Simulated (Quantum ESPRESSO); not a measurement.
## Run report: Nd2O3, band-structure run (part 1 of 4)

Nd2O3 (5 atoms in the cell), computed with Kohn-Sham DFT of a periodic cell, PBEsol, SSSP 1.3 efficiency PBE, spin-polarised (Quantum ESPRESSO 7.5).

The structure derives from a Materials Project entry.

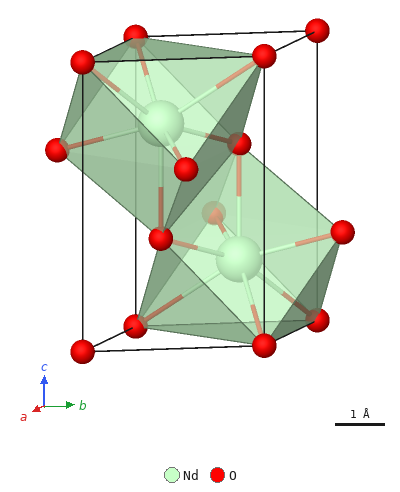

*The structure (polyhedral view of the cell of the calculation, seen slightly off an axis; polyhedra are completed across the faces of the cell).*

Input:
```
&CONTROL
  calculation = 'scf'
  prefix = 'pwscf'
  outdir = './tmp'
  pseudo_dir = './pseudo'
  tprnfor = .true.
  tstress = .true.
  disk_io = 'low'
/
&SYSTEM
  ibrav = 0
  celldm(1) = 8
  nat = 5
  ntyp = 2
  ecutwfc = 55
  ecutrho = 440
  nbnd = 35
  input_dft = 'pbesol'
  occupations = 'smearing'
  smearing = 'fd'
  degauss = 0.00367493
  nspin = 2
  starting_magnetization(1) = 0.2143
  starting_magnetization(2) = 0
/
&ELECTRONS
  conv_thr = 1d-09
  electron_maxstep = 120
  mixing_beta = 0.3
/
ATOMIC_SPECIES
Nd   144.2420 Nd.paw.z_14.atompaw.wentzcovitch.v1.2.upf
O     15.9990 O.pbe-n-kjpaw_psl.0.1.UPF
CELL_PARAMETERS alat
  0.9087603941162   0.0000000000000   0.0000000000000
 -0.4543801970699   0.7870095872550   0.0000000000000
  0.0000000000000   0.0000000000000   1.4221170398964
ATOMIC_POSITIONS crystal
Nd     0.3333333333    0.6666666667    0.2478600600
Nd     0.6666666667    0.3333333333    0.7521399400
O      0.0000000000    0.0000000000    0.0000000000
O      0.3333333333    0.6666666667    0.6451628400
O      0.6666666667    0.3333333333    0.3548371600
K_POINTS automatic
8 8 5 0 0 0
```

File bands.in:
```
&CONTROL
  calculation = 'bands'
  prefix = 'pwscf'
  outdir = './tmp'
  pseudo_dir = './pseudo'
  disk_io = 'low'
  verbosity = 'high'
/
&SYSTEM
  ibrav = 0
  celldm(1) = 8
  nat = 5
  ntyp = 2
  ecutwfc = 55
  ecutrho = 440
  nbnd = 35
  input_dft = 'pbesol'
  occupations = 'smearing'
  smearing = 'fd'
  degauss = 0.00367493
  nspin = 2
  starting_magnetization(1) = 0.2143
  starting_magnetization(2) = 0
/
&ELECTRONS
  conv_thr = 1d-08
  electron_maxstep = 120
  mixing_beta = 0.3
  diago_full_acc = .true.
  startingwfc = 'random'
/
ATOMIC_SPECIES
Nd   144.2420 Nd.paw.z_14.atompaw.wentzcovitch.v1.2.upf
O     15.9990 O.pbe-n-kjpaw_psl.0.1.UPF
CELL_PARAMETERS alat
  0.9087603941162   0.0000000000000   0.0000000000000
 -0.4543801970699   0.7870095872550   0.0000000000000
  0.0000000000000   0.0000000000000   1.4221170398964
ATOMIC_POSITIONS crystal
Nd     0.3333333333    0.6666666667    0.2478600600
Nd     0.6666666667    0.3333333333    0.7521399400
O      0.0000000000    0.0000000000    0.0000000000
O      0.3333333333    0.6666666667    0.6451628400
O      0.6666666667    0.3333333333    0.3548371600
K_POINTS crystal
60
 0.0000000000  0.0000000000  0.0000000000 1
 0.0714285714  0.0000000000  0.0000000000 1
 0.1428571429  0.0000000000  0.0000000000 1
 0.2142857143  0.0000000000  0.0000000000 1
 0.2857142857  0.0000000000  0.0000000000 1
 0.3571428571  0.0000000000  0.0000000000 1
 0.4285714286  0.0000000000  0.0000000000 1
 0.5000000000  0.0000000000  0.0000000000 1
 0.4583333333  0.0833333333  0.0000000000 1
 0.4166666667  0.1666666667  0.0000000000 1
 0.3750000000  0.2500000000  0.0000000000 1
 0.3333333333  0.3333333333  0.0000000000 1
 0.2962962963  0.2962962963  0.0000000000 1
 0.2592592593  0.2592592593  0.0000000000 1
 0.2222222222  0.2222222222  0.0000000000 1
 0.1851851852  0.1851851852  0.0000000000 1
 0.1481481481  0.1481481481  0.0000000000 1
 0.1111111111  0.1111111111  0.0000000000 1
 0.0740740741  0.0740740741  0.0000000000 1
 0.0370370370  0.0370370370  0.0000000000 1
 0.0000000000  0.0000000000  0.0000000000 1
 0.0000000000  0.0000000000  0.1250000000 1
 0.0000000000  0.0000000000  0.2500000000 1
 0.0000000000  0.0000000000  0.3750000000 1
 0.0000000000  0.0000000000  0.5000000000 1
 0.0625000000  0.0000000000  0.5000000000 1
 0.1250000000  0.0000000000  0.5000000000 1
 0.1875000000  0.0000000000  0.5000000000 1
 0.2500000000  0.0000000000  0.5000000000 1
 0.3125000000  0.0000000000  0.5000000000 1
 0.3750000000  0.0000000000  0.5000000000 1
 0.4375000000  0.0000000000  0.5000000000 1
 0.5000000000  0.0000000000  0.5000000000 1
 0.4666666667  0.0666666667  0.5000000000 1
 0.4333333333  0.1333333333  0.5000000000 1
 0.4000000000  0.2000000000  0.5000000000 1
 0.3666666667  0.2666666667  0.5000000000 1
 0.3333333333  0.3333333333  0.5000000000 1
 0.3030303030  0.3030303030  0.5000000000 1
 0.2727272727  0.2727272727  0.5000000000 1
 0.2424242424  0.2424242424  0.5000000000 1
 0.2121212121  0.2121212121  0.5000000000 1
 0.1818181818  0.1818181818  0.5000000000 1
 0.1515151515  0.1515151515  0.5000000000 1
 0.1212121212  0.1212121212  0.5000000000 1
 0.0909090909  0.0909090909  0.5000000000 1
 0.0606060606  0.0606060606  0.5000000000 1
 0.0303030303  0.0303030303  0.5000000000 1
 0.0000000000  0.0000000000  0.5000000000 1
 0.5000000000  0.0000000000  0.5000000000 1
 0.5000000000  0.0000000000  0.4000000000 1
 0.5000000000  0.0000000000  0.3000000000 1
 0.5000000000  0.0000000000  0.2000000000 1
 0.5000000000  0.0000000000  0.1000000000 1
 0.5000000000  0.0000000000  0.0000000000 1
 0.3333333333  0.3333333333  0.0000000000 1
 0.3333333333  0.3333333333  0.1250000000 1
 0.3333333333  0.3333333333  0.2500000000 1
 0.3333333333  0.3333333333  0.3750000000 1
 0.3333333333  0.3333333333  0.5000000000 1
```

Hardware: 2 threads of Intel Xeon @ 2.90GHz (Ice Lake), 192 GiB of memory available, shared host.

Launch command:
```bash
OMP_NUM_THREADS=1 mpirun -n 2 pw.x -nk 2 -in pw.in > pw.out
OMP_NUM_THREADS=1 mpirun -n 2 pw.x -nk 2 -in bands.in > bands.out
```

Log:
```
This program is part of the open-source Quantum ESPRESSO suite
     for quantum simulation of materials; please cite
         "P. Giannozzi et al., J. Phys.:Condens. Matter 21 395502 (2009);
         "P. Giannozzi et al., J. Phys.:Condens. Matter 29 465901 (2017);
         "P. Giannozzi et al., J. Chem. Phys. 152 154105 (2020);
          URL
     in publications or presentations arising from this work. More details at

     file Nd.paw.z_14.atompaw.wentzcovitch.v1.2.upf: wavefunction(s)  6S 0P 5D 0D 0F renormalized
     file O.pbe-n-kjpaw_psl.0.1.UPF: wavefunction(s)  2P renormalized

     IMPORTANT: XC functional enforced from input :
     Exchange-correlation= PBESOL
                           (   1   4  10   8   0   0   0)
     Any further DFT definition will be discarded
     Please, verify this is what you really want

     Message from routine setup:
     using ibrav=0 with symmetry is DISCOURAGED, use correct ibrav instead

     K-points division:     npool     =       2
     Subspace diagonalization in iterative solution of the eigenvalue problem:
     a serial algorithm will be used

     G-vector sticks info
     --------------------
     sticks:   dense  smooth     PW     G-vecs:    dense   smooth      PW
     Sum        1615     805    241                81177    28721    4565

     Using Slab Decomposition

     bravais-lattice index     =            0
     lattice parameter (alat)  =       8.0000  a.u.
     unit-cell volume          =     520.7565 (a.u.)^3
     number of atoms/cell      =            5
     number of atomic types    =            2
     number of electrons       =        46.00
     number of Kohn-Sham states=           35
     kinetic-energy cutoff     =      55.0000  Ry
     charge density cutoff     =     440.0000  Ry
     scf convergence threshold =      1.0E-09
     mixing beta               =       0.3000
     number of iterations used =            8  plain     mixing
     Exchange-correlation= PBESOL
                           (   1   4  10   8   0   0   0)

     celldm(1)=   8.000000  celldm(2)=   0.000000  celldm(3)=   0.000000
     celldm(4)=   0.000000  celldm(5)=   0.000000  celldm(6)=   0.000000

     crystal axes: (cart. coord. in units of alat)
               a(1) = (   0.908760   0.000000   0.000000 )
               a(2) = (  -0.454380   0.787010   0.000000 )
               a(3) = (   0.000000   0.000000   1.422117 )

     reciprocal axes: (cart. coord. in units 2 pi/alat)
               b(1) = (  1.100400  0.635316 -0.000000 )
               b(2) = (  0.000000  1.270633  0.000000 )
               b(3) = (  0.000000 -0.000000  0.703177 )

     PseudoPot. # 1 for Nd read from file:
     Nd.paw.z_14.atompaw.wentzcovitch.v1.2.upf
     Pseudo is Projector augmented-wave + core cor, Zval = 14.0
     Generated using ATOMPAW code
     Shape of augmentation charge: BESSEL
     Using radial grid of 1105 points,  8 beta functions with:
                l(1) =   0
                l(2) =   0
                l(3) =   1
                l(4) =   1
                l(5) =   2
                l(6) =   2
                l(7) =   3
                l(8) =   3
     Q(r) pseudized with 0 coefficients

     PseudoPot. # 2 for O  read from file:
     O.pbe-n-kjpaw_psl.0.1.UPF
     Pseudo is Projector augmented-wave + core cor, Zval =  6.0
     Generated using "atomic" code by A. Dal Corso  v.5.0.99 svn rev. 10869
     Shape of augmentation charge: BESSEL
     Using radial grid of 1095 points,  4 beta functions with:
                l(1) =   0
                l(2) =   0
                l(3) =   1
                l(4) =   1
     Q(r) pseudized with 0 coefficients

     atomic species   valence    mass     pseudopotential
     Nd               14.00   144.24200     Nd( 1.00)
     O                 6.00    15.99900     O ( 1.00)

     Starting magnetic structure
     atomic species   magnetization
     Nd              0.214
     O               0.000

     12 Sym. Ops., with inversion, found

   Cartesian axes

     site n.     atom                  positions (alat units)
         1        Nd     tau(   1) = (  -0.0000000   0.5246731   0.3524860  )
         2        Nd     tau(   2) = (   0.4543802   0.2623365   1.0696310  )
         3        O      tau(   3) = (   0.0000000   0.0000000   0.0000000  )
         4        O      tau(   4) = (  -0.0000000   0.5246731   0.9174971  )
         5        O      tau(   5) = (   0.4543802   0.2623365   0.5046200  )

     number of k points=    40  Fermi-Dirac smearing, width (Ry)=  0.0037
                       cart. coord. in units 2pi/alat
        k(    1) = (   0.0000000   0.0000000   0.0000000), wk =   0.0031250
        k(    2) = (   0.0000000   0.0000000   0.1406354), wk =   0.0062500
        k(    3) = (   0.0000000   0.0000000   0.2812708), wk =   0.0062500
        k(    4) = (   0.0000000   0.1588291   0.0000000), wk =   0.0187500
        k(    5) = (   0.0000000   0.1588291   0.1406354), wk =   0.0187500
        k(    6) = (   0.0000000   0.1588291   0.2812708), wk =   0.0187500
        k(    7) = (   0.0000000   0.3176581   0.0000000), wk =   0.0187500
        k(    8) = (   0.0000000   0.3176581   0.1406354), wk =   0.0187500
        k(    9) = (   0.0000000   0.3176581   0.2812708), wk =   0.0187500
        k(   10) = (   0.0000000   0.4764872   0.0000000), wk =   0.0187500
        k(   11) = (   0.0000000   0.4764872   0.1406354), wk =   0.0187500
        k(   12) = (   0.0000000   0.4764872   0.2812708), wk =   0.0187500
        k(   13) = (   0.0000000  -0.6353163   0.0000000), wk =   0.0093750
        k(   14) = (   0.0000000  -0.6353163   0.1406354), wk =   0.0187500
        k(   15) = (   0.0000000  -0.6353163   0.2812708), wk =   0.0187500
        k(   16) = (   0.1375500   0.2382436   0.0000000), wk =   0.0187500
        k(   17) = (   0.1375500   0.2382436   0.1406354), wk =   0.0375000
        k(   18) = (   0.1375500   0.2382436   0.2812708), wk =   0.0375000
        k(   19) = (   0.1375500   0.3970727   0.0000000), wk =   0.0375000
        k(   20) = (   0.1375500   0.3970727   0.1406354), wk =   0.0375000
        k(   21) = (   0.1375500   0.3970727   0.2812708), wk =   0.0375000
        k(   22) = (   0.1375500   0.5559017   0.0000000), wk =   0.0375000
        k(   23) = (   0.1375500   0.5559017   0.1406354), wk =   0.0375000
        k(   24) = (   0.1375500   0.5559017   0.2812708), wk =   0.0375000
        k(   25) = (   0.2751000   0.4764872   0.0000000), wk =   0.0187500
        k(   26) = (   0.2751000   0.4764872   0.1406354), wk =   0.0375000
        k(   27) = (   0.2751000   0.4764872   0.2812708), wk =   0.0375000
        k(   28) = (   0.2751000   0.6353163   0.0000000), wk =   0.0187500
        k(   29) = (   0.2751000   0.6353163   0.1406354), wk =   0.0375000
        k(   30) = (   0.2751000   0.6353163   0.2812708), wk =   0.0375000
        k(   31) = (   0.0000000   0.1588291  -0.1406354), wk =   0.0187500
        k(   32) = (   0.0000000   0.1588291  -0.2812708), wk =   0.0187500
        k(   33) = (   0.0000000   0.3176581  -0.1406354), wk =   0.0187500
        k(   34) = (   0.0000000   0.3176581  -0.2812708), wk =   0.0187500
        k(   35) = (   0.0000000   0.4764872  -0.1406354), wk =   0.0187500
        k(   36) = (   0.0000000   0.4764872  -0.2812708), wk =   0.0187500
        k(   37) = (  -0.1375500   0.3970727  -0.1406354), wk =   0.0375000
        k(   38) = (  -0.1375500   0.3970727  -0.2812708), wk =   0.0375000
        k(   39) = (  -0.1375500   0.5559017  -0.1406354), wk =   0.0375000
        k(   40) = (  -0.1375500   0.5559017  -0.2812708), wk =   0.0375000

     Dense  grid:    81177 G-vectors     FFT dimensions: (  50,  50,  75)

     Smooth grid:    28721 G-vectors     FFT dimensions: (  36,  36,  54)

     Generating pointlists ...
     new r_m :   0.2253 (alat units)  1.8027 (a.u.) for type    1
     new r_m :   0.2253 (alat units)  1.8027 (a.u.) for type    2

     Initial potential from superposition of free atoms

     starting charge      45.9876, renormalised to      46.0000
     Starting wfcs are   76 randomized atomic wfcs
     Checking if some PAW data can be deallocated...

     Self-consistent Calculation

     iteration #  1     ecut=    55.00 Ry     beta= 0.30
     Davidson diagonalization with overlap
     ethr =  1.00E-02,  avg # of iterations =  1.9

     total energy              =   -1184.70889736 Ry
     estimated scf accuracy    <       1.53638072 Ry

     total magnetization       =     6.00 Bohr mag/cell
     absolute magnetization    =     6.27 Bohr mag/cell

     iteration #  2     ecut=    55.00 Ry     beta= 0.30
     Davidson diagonalization with overlap
     ethr =  3.34E-03,  avg # of iterations =  2.0

     total energy              =   -1185.00174636 Ry
     estimated scf accuracy    <       0.38632337 Ry

     total magnetization       =     6.00 Bohr mag/cell
     absolute magnetization    =     6.99 Bohr mag/cell

     iteration #  3     ecut=    55.00 Ry     beta= 0.30
     Davidson diagonalization with overlap
     ethr =  8.40E-04,  avg # of iterations =  1.8

     total energy              =   -1185.08770656 Ry
     estimated scf accuracy    <       0.08860262 Ry

     total magnetization       =     6.00 Bohr mag/cell
     absolute magnetization    =     6.52 Bohr mag/cell

     iteration #  4     ecut=    55.00 Ry     beta= 0.30
     Davidson diagonalization with overlap
     ethr =  1.93E-04,  avg # of iterations =  1.8

     total energy              =   -1185.10486152 Ry
     estimated scf accuracy    <       0.04031173 Ry

     total magnetization       =     6.00 Bohr mag/cell
     absolute magnetization    =     6.60 Bohr mag/cell

     iteration #  5     ecut=    55.00 Ry     beta= 0.30
     Davidson diagonalization with overlap
     ethr =  8.76E-05,  avg # of iterations =  1.7

     total energy              =   -1185.11341261 Ry
     estimated scf accuracy    <       0.01949955 Ry

     total magnetization       =     6.00 Bohr mag/cell
     absolute magnetization    =     6.65 Bohr mag/cell

     iteration #  6     ecut=    55.00 Ry     beta= 0.30
     Davidson diagonalization with overlap
     ethr =  4.24E-05,  avg # of iterations =  1.9

     total energy              =   -1185.11697881 Ry
     estimated scf accuracy    <       0.00107168 Ry

     total magnetization       =     6.00 Bohr mag/cell
     absolute magnetization    =     6.63 Bohr mag/cell

     iteration #  7     ecut=    55.00 Ry     beta= 0.30
     Davidson diagonalization with overlap
     ethr =  2.33E-06,  avg # of iterations = 11.0

     total energy              =   -1185.11834585 Ry
     estimated scf accuracy    <       0.00110717 Ry

     total magnetization       =     6.00 Bohr mag/cell
     absolute magnetization    =     6.59 Bohr mag/cell

     iteration #  8     ecut=    55.00 Ry     beta= 0.30
     Davidson diagonalization with overlap
     ethr =  2.33E-06,  avg # of iterations =  1.4

     total energy              =   -1185.11808170 Ry
     estimated scf accuracy    <       0.00079616 Ry

     total magnetization       =     6.00 Bohr mag/cell
     absolute magnetization    =     6.59 Bohr mag/cell

     iteration #  9     ecut=    55.00 Ry     beta= 0.30
     Davidson diagonalization with overlap
     ethr =  1.73E-06,  avg # of iterations =  1.1

     total energy              =   -1185.11812507 Ry
     estimated scf accuracy    <       0.00095342 Ry

     total magnetization       =     6.00 Bohr mag/cell
     absolute magnetization    =     6.59 Bohr mag/cell

     iteration # 10     ecut=    55.00 Ry     beta= 0.30
     Davidson diagonalization with overlap
     ethr =  1.73E-06,  avg # of iterations =  1.0

     total energy              =   -1185.11735757 Ry
     estimated scf accuracy    <       0.00096433 Ry

     total magnetization       =     6.00 Bohr mag/cell
     absolute magnetization    =     6.59 Bohr mag/cell

     iteration # 11     ecut=    55.00 Ry     beta= 0.30
     Davidson diagonalization with overlap
     ethr =  1.73E-06,  avg # of iterations =  1.6

     total energy              =   -1185.11469423 Ry
     estimated scf accuracy    <       0.00043463 Ry

     total magnetization       =     6.00 Bohr mag/cell
     absolute magnetization    =     6.60 Bohr mag/cell

     iteration # 12     ecut=    55.00 Ry     beta= 0.30
     Davidson diagonalization with overlap
     ethr =  9.45E-07,  avg # of iterations =  3.0

     total energy              =   -1185.11657149 Ry
     estimated scf accuracy    <       0.00053922 Ry

     total magnetization       =     6.00 Bohr mag/cell
     absolute magnetization    =     6.62 Bohr mag/cell

     iteration # 13     ecut=    55.00 Ry     beta= 0.30
     Davidson diagonalization with overlap
     ethr =  9.45E-07,  avg # of iterations =  1.0

     total energy              =   -1185.11686941 Ry
     estimated scf accuracy    <       0.00045249 Ry

     total magnetization       =     6.00 Bohr mag/cell
     absolute magnetization    =     6.62 Bohr mag/cell

     iteration # 14     ecut=    55.00 Ry     beta= 0.30
     Davidson diagonalization with overlap
     ethr =  9.45E-07,  avg # of iterations =  1.0

     total energy              =   -1185.11687188 Ry
     estimated scf accuracy    <       0.00032793 Ry

     total magnetization       =     6.00 Bohr mag/cell
     absolute magnetization    =     6.61 Bohr mag/cell

     iteration # 15     ecut=    55.00 Ry     beta= 0.30
     Davidson diagonalization with overlap
     ethr =  7.13E-07,  avg # of iterations =  1.0

     total energy              =   -1185.11485091 Ry
     estimated scf accuracy    <       0.00027644 Ry

     total magnetization       =     6.00 Bohr mag/cell
     absolute magnetization    =     6.61 Bohr mag/cell

     iteration # 16     ecut=    55.00 Ry     beta= 0.30
     Davidson diagonalization with overlap
     ethr =  6.01E-07,  avg # of iterations =  1.3

     total energy              =   -1185.11504767 Ry
     estimated scf accuracy    <       0.00017440 Ry

     total magnetization       =     6.00 Bohr mag/cell
     absolute magnetization    =     6.62 Bohr mag/cell

     iteration # 17     ecut=    55.00 Ry     beta= 0.30
     Davidson diagonalization with overlap
     ethr =  3.79E-07,  avg # of iterations =  2.6

     total energy              =   -1185.11390798 Ry
     estimated scf accuracy    <       0.00013236 Ry

     total magnetization       =     6.00 Bohr mag/cell
     absolute magnetization    =     6.61 Bohr mag/cell

     iteration # 18     ecut=    55.00 Ry     beta= 0.30
     Davidson diagonalization with overlap
     ethr =  2.88E-07,  avg # of iterations =  3.1

     total energy              =   -1185.11354533 Ry
     estimated scf accuracy    <       0.00021558 Ry

     total magnetization       =     6.00 Bohr mag/cell
     absolute magnetization    =     6.61 Bohr mag/cell

     iteration # 19     ecut=    55.00 Ry     beta= 0.30
     Davidson diagonalization with overlap
     ethr =  2.88E-07,  avg # of iterations =  3.1

     total energy              =   -1185.11434883 Ry
     estimated scf accuracy    <       0.00006841 Ry

     total magnetization       =     6.00 Bohr mag/cell
     absolute magnetization    =     6.61 Bohr mag/cell

     iteration # 20     ecut=    55.00 Ry     beta= 0.30
     Davidson diagonalization with overlap
     ethr =  1.49E-07,  avg # of iterations =  3.3

     total energy              =   -1185.11430973 Ry
     estimated scf accuracy    <       0.00003168 Ry

     total magnetization       =     6.00 Bohr mag/cell
     absolute magnetization    =     6.61 Bohr mag/cell

     iteration # 21     ecut=    55.00 Ry     beta= 0.30
     Davidson diagonalization with overlap
     ethr =  6.89E-08,  avg # of iterations =  3.8
```

Timing: the PBEsol band structure behind this (5 atoms in its input) took 14 min of wall time on 2 MPI ranks of Intel Xeon Platinum 8375C (Ice Lake). The machine was shared with other jobs, which can slow a run.
